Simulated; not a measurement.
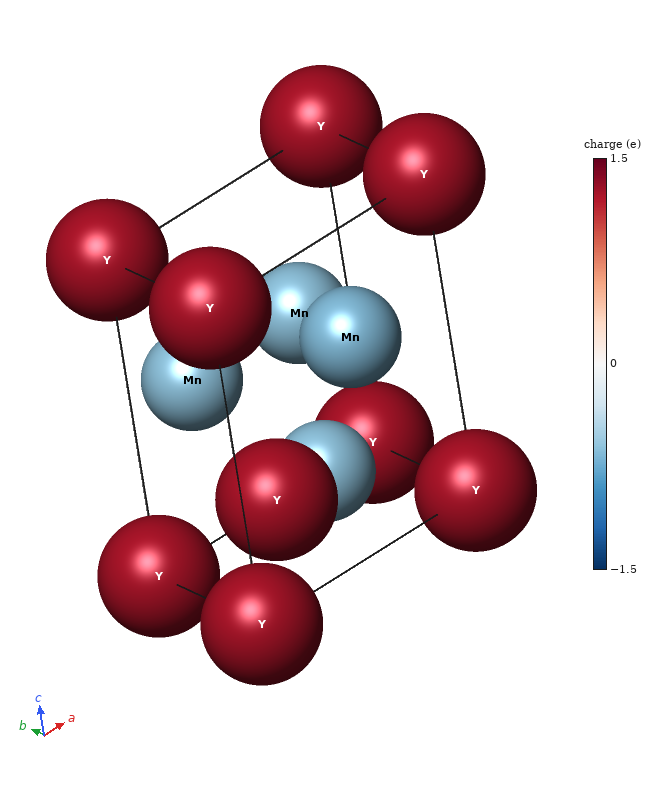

Spheres-only drawing of the structure, looking slightly off an axis. Thin lines show the simulation cell, with boundary atoms drawn in all their periodic places. The atoms of this YMn₂ cell are coloured by their Bader charge.

Theory: DFT PBE, scalar-relativistic, plane waves, PAW. Numerical settings: wavefunction cutoff 420 eV, Brillouin-zone sampling on an 8×8×8 mesh, Gaussian smearing of 0.1 eV, collinear spins. The state is ferrimagnetic.

Question: Which way does the charge move?

Answer: Most positive: Y; most negative: Mn. Charges: about Y +1.2 e; Mn -0.7 to -0.6 e.

The cell started as a structure as deposited in the Crystallography Open Database. Earlier steps of the study, as a rule a relaxation of our own, may have changed the cell and positions, so they can lie some per cent off the listed ones. It was run through an electronic-structure code as a DFT input.

At this level of theory the run's own cell isn't at rest (compressed, at 7 GPa), so its distances can differ from those at equilibrium, the more so the softer the solid, and its magnetic state may change on relaxation.

The PBE single point behind this (6 atoms in its input) took 13 min (wall time) on one thread of Arm Neoverse V1, with a peak memory of 1.9 GiB. Launch command: `dft run input.yaml --threads 1 --pin off --max-ram 2560MiB --backend cpu --events-out ev --progress --plain --runs-dir out`. The host was shared, and the program was a development build.
